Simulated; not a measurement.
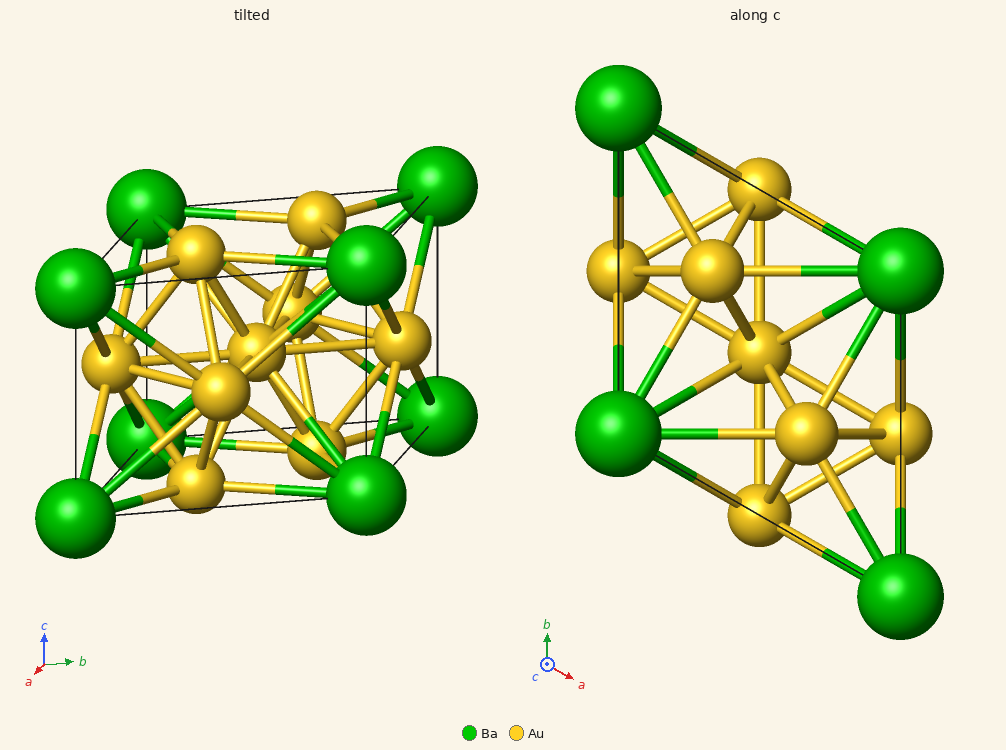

The image is a ball-and-stick drawing of a crystal, viewed slightly off an axis and along the c axis. The conventional unit cell is outlined; an atom on or near a face, edge or corner is repeated at each equivalent position. Cell: a = 5.85 Å, b = 5.85 Å, c = 4.61 Å, α = 90.00°, β = 90.00°, γ = 120.00°.

Provenance: a structure as deposited in the Crystallography Open Database. Earlier steps of the study may have refined or changed the cell and positions. It was run through an electronic-structure code as a DFT input.

### Describe the crystal.

The stoichiometry is BaAu₅. The structure has P6/mmm (No. 191) symmetry and a primitive hexagonal lattice. The structure is of the kind named CaCu₅ type. Cell content 1 Ba, 5 Au; Z = 1. Ba is linked to 18 Au at about 3.4 to 3.7 Å. Au takes two kinds of site: 2c with six Au and three Ba (about 2.9 Å to Au, 3.4 Å to Ba); 3g with eight Au and four Ba (about 2.9 Å to Au, 3.7 Å to Ba). The bonds build a three-dimensional framework.

Electronic-structure method: DFT PBE, scalar-relativistic, plane waves, PAW. Parameters: a 420 eV plane-wave basis, a 9×9×8 sampling of the Brillouin zone, Gaussian smearing of 0.1 eV, no spin polarisation.

### What is the electronic character?

A metal: bands cross the Fermi level.

### How charged are the atoms, by the Bader scheme?

Ba +1.38 e; Au -0.30 to -0.26 e.

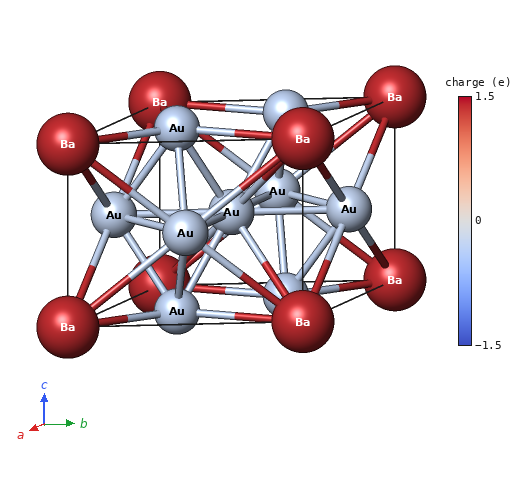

The atoms coloured by those charges. The run's cell of 6 atoms is drawn.

### Can this geometry be taken as optimised?

Yes. All forces vanish to within 0.01 eV/Å. The pressure is 0.0 GPa, close to zero.

A run of the PBE single point behind this (6 atoms in its input) needed 2.8 min (wall time) on one thread of Intel Xeon Platinum 8375C (Ice Lake). The command was `dft run input.yaml --threads 1 --pin off --max-ram 2560MiB --backend cpu --events-out ev --progress --plain --runs-dir out`. The host was shared, and the program was a development build.
